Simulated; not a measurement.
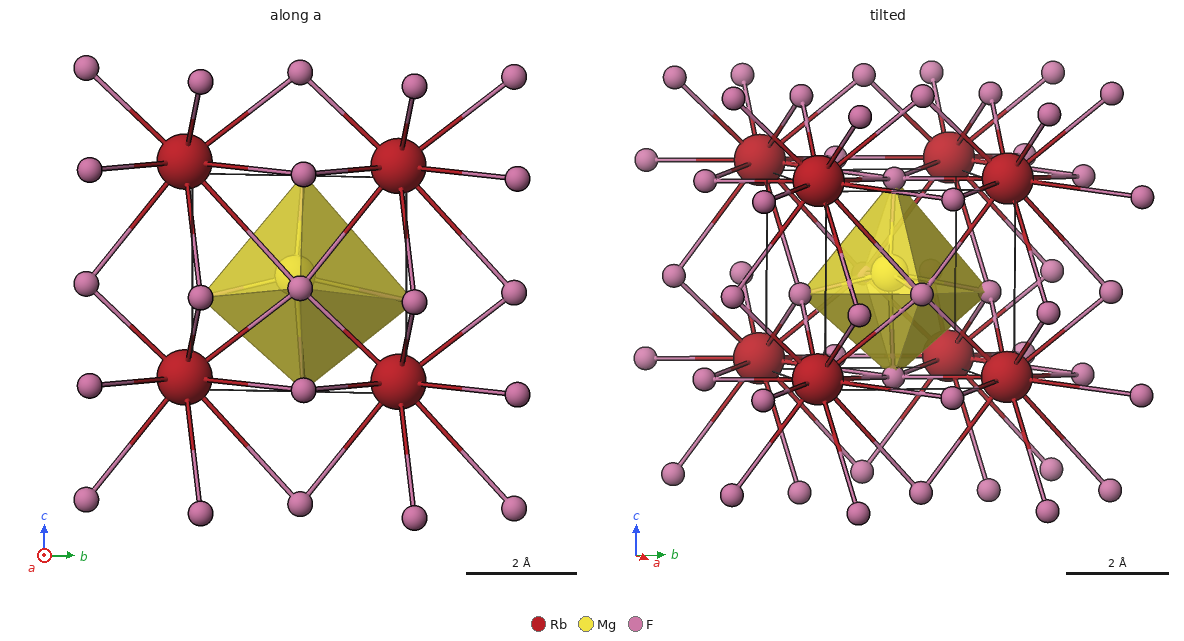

Polyhedral representation of a periodic structure, projected along the a axis and slightly off an axis. Lines trace the edges of the simulation cell. Some neighbours outside the box are added.

The input file of the run:
```yaml
crystal:
  lattice:
    - [3.9170103463, -0.0043814887, 0.028398538]
    - [-0.0043814887, 3.8931555744, -0.04056934]
    - [0.028398538, -0.04056934, 3.9277612214]
  atoms:
    - { symbol: Rb, position: [-0.0061006662, -0.037772367, 0.0540334154] }
    - { symbol: Mg, position: [0.5453815615, 0.4787721467, 0.5376096826] }
    - { symbol: F, position: [0.0178114803, 0.5028814864, 0.4779513297] }
    - { symbol: F, position: [0.4517196977, 0.0373114278, 0.4246425996] }
    - { symbol: F, position: [0.4911879266, 0.5188073062, 0.0057629727] }
basis:
  ecutwfc: 420
kpoints:
  mp_grid: { grid: [6, 6, 6] }
hamiltonian:
  xc: pbe
scf:
  occupations: { method: gaussian, width: 0.02 }
output:
  forces: true
  stress: true
  eigenvalues: true
```

Method: DFT PBE, scalar-relativistic, plane waves, PAW; a cutoff energy of 420 eV, k-grid 6×6×6, Gaussian smearing of 0.02 eV, no spin polarisation.

What does the calculation say: metal or gapped?

An insulator at this level, with a gap of 7.65 eV on the k-mesh (the true edges may lie between mesh points, so the gap can be somewhat smaller).

State the hydrostatic pressure.

The computed pressure is 22.0 GPa (compressed: it would expand). The stress isn't hydrostatic: its largest component is 23.2 GPa in size.

It goes back to a structure listed in the Materials Project. The cell was then strained or its atoms displaced on purpose. A calculation with the program used it as input.

At this level of theory the cell isn't at rest (compressed, at 22 GPa and force components up to 2.0 eV/Å), so its distances can differ from those at equilibrium, the more so the softer the solid.

The PBE single point behind this (5 atoms in its input) took 11 s on one thread (processor not recorded). The program was a development build.
